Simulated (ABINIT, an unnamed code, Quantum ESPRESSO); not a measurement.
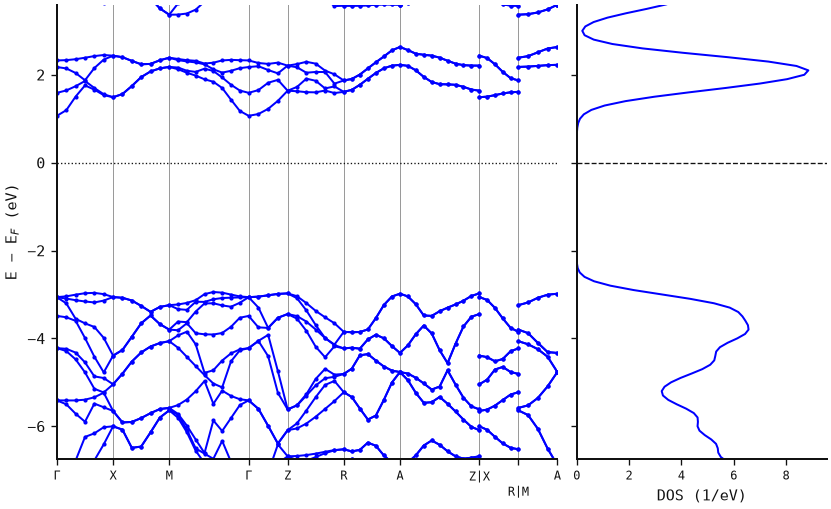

Band structure and density of states. Energies are counted from the Fermi level. The DOS curve is built from the levels of the k mesh with Gaussians 0.55 eV wide, which also blur the band edges; ripples of that width can come from the mesh.

### Which system does the plot belong to?
A. rocksalt SnAs, space group Fm-3m (No. 225), 2 atoms in the primitive cell (cubic a = 5.681 Å); BP86
B. NiCu, space group R-3m (No. 166), 2 atoms in the primitive cell (a = 2.478 Å, c = 12.215 Å (hexagonal axes)); LDA
C. ZrO2, space group P4_2/nmc, 6 atoms in the cell (a = 3.596 Å, c = 5.177 Å (tetragonal axes)); PBE

C. An insulator. The gap along this path is 4.01 eV and indirect, from the valence-band top between M and Γ to the conduction-band bottom at Γ; the smallest direct gap is 4.13 eV, at Γ. At Z the top valence band lies only 0.03 eV lower. The top valence band spans 0.9 eV and the lowest conduction band 1.2 eV. The direct gaps are 5.46 eV at R, 4.13 eV at Γ and 4.61 eV at Z. A primitive tetragonal lattice: the path Γ–X–M–Γ–Z–R–A–Z|X–R|M–A runs through the special points of its Brillouin zone.

Quantum ESPRESSO 7.5; PBE, SSSP 1.3 efficiency PBE, no spin polarisation, no spin-orbit coupling, 7×7×5 k mesh, 748 eV cutoff, Fermi-Dirac smearing of 0.05 eV.

LDA, GGA and most meta-GGA functionals understate gaps. The cell is at 5 GPa in this functional. The usual form of ZrO2 is monoclinic.

Wall time: LDA band structure in the unnamed code (2 atoms), 88 s on 2 threads of Intel Xeon at 2.7 GHz. The hosts were shared with other jobs. One program was a development build of the unnamed code.
